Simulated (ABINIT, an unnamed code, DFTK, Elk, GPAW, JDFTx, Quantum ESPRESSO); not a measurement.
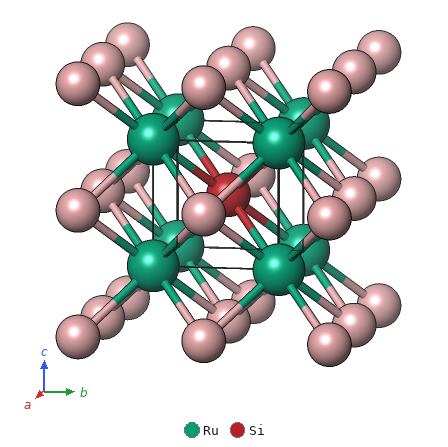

SiRu, caesium chloride (CsCl, B2) type, space group Pm-3m (No. 221), a = 2.916 Å, b = 2.916 Å, c = 2.916 Å, α = 90.00°, β = 90.00°, γ = 90.00° (12.40 Å³/atom). The image is a ball-and-stick drawing of a crystal, viewed slightly off an axis. Thin lines show the conventional unit cell, with boundary atoms drawn in all their periodic places. Neighbours across the faces are drawn wherever a bond reaches them, in fainter colours. The cell is a structure listed in the Materials Project. It needn't be the stable form of this composition.

The cell was scaled uniformly, at fixed shape and fractional positions, in eight programs or potential sets. Alike in all runs: functional PBE; k mesh 9 × 9 × 9 on the run's cell of 2 atoms; occupations fermi-dirac, width 0.05 eV; no spin polarisation; no spin-orbit coupling.

Energies from JDFTx (PseudoDojo 0.5 standard):

```tsv
volume (Å³/atom)	E − E(lowest point) (meV/atom)
11.655	77.22
11.903	42.62
12.151	18.89
12.399	5.05
12.647	0.00
12.895	2.87
13.143	12.85
```

> Fit a third-order Birch-Murnaghan equation of state to these points.

V0 = 12.68 Å³/atom (a0 = 2.938 Å), B0 = 258 GPa and B0′ = 4.5. V0 lies 2.2 % above the volume of the cell as given.

The same fit in all programs:

| program | V0 (Å³/atom) | a0 (Å) | B0 (GPa) | B0′ |
| --- | --- | --- | --- | --- |
| JDFTx (PseudoDojo 0.5 standard) | 12.68 | 2.938 | 258 | 4.5 |
| GPAW (PAW data 1.2.1) | 12.72 | 2.941 | 257 | 4.4 |
| unnamed-code LAPW (all-electron) | 12.66 | 2.937 | 259 | 4.4 |
| Quantum ESPRESSO (SSSP 1.3 efficiency) | 12.66 | 2.936 | 259 | 4.3 |
| unnamed code (unnamed-code PAW soft_1) | 12.67 | 2.937 | 259 | 4.4 |
| ABINIT (JTH PAW PBE v2.0) | ? | ? | ? | ? |
| Elk (all-electron) | 12.67 | 2.937 | 259 | 4.4 |
| DFTK (PseudoDojo 0.4.1 standard) | 12.68 | 2.938 | 259 | 4.4 |

> What does ABINIT (JTH PAW PBE v2.0) give?

V0 = 12.67 Å³/atom, a0 = 2.937 Å, B0 = 258 GPa and B0′ = 4.4. The other rows span 12.66 to 12.72 Å³/atom and 257 to 259 GPa.

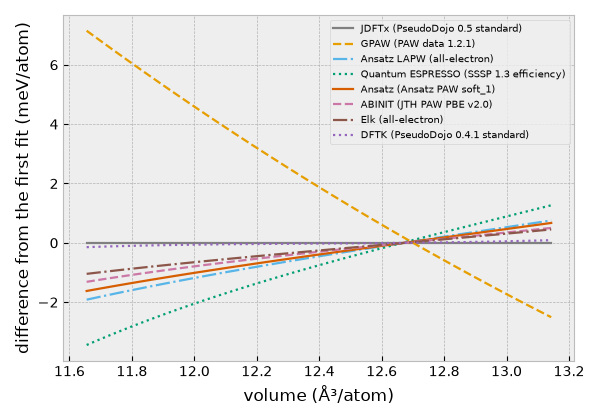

Each fitted curve, counted from its own minimum, less that of JDFTx (PseudoDojo 0.5 standard). With one functional throughout, the spread comes from potentials, basis sets and numerical settings; B0′ is uncertain by a few tenths over so narrow a range.

Wall times with 2 atoms in the input, where recorded: PBE equation of state in the unnamed code (2 runs), 5.7 to 46 s each on one thread. The hosts were shared with other jobs. The unnamed code was a development build. Quantum ESPRESSO was version 7.5.
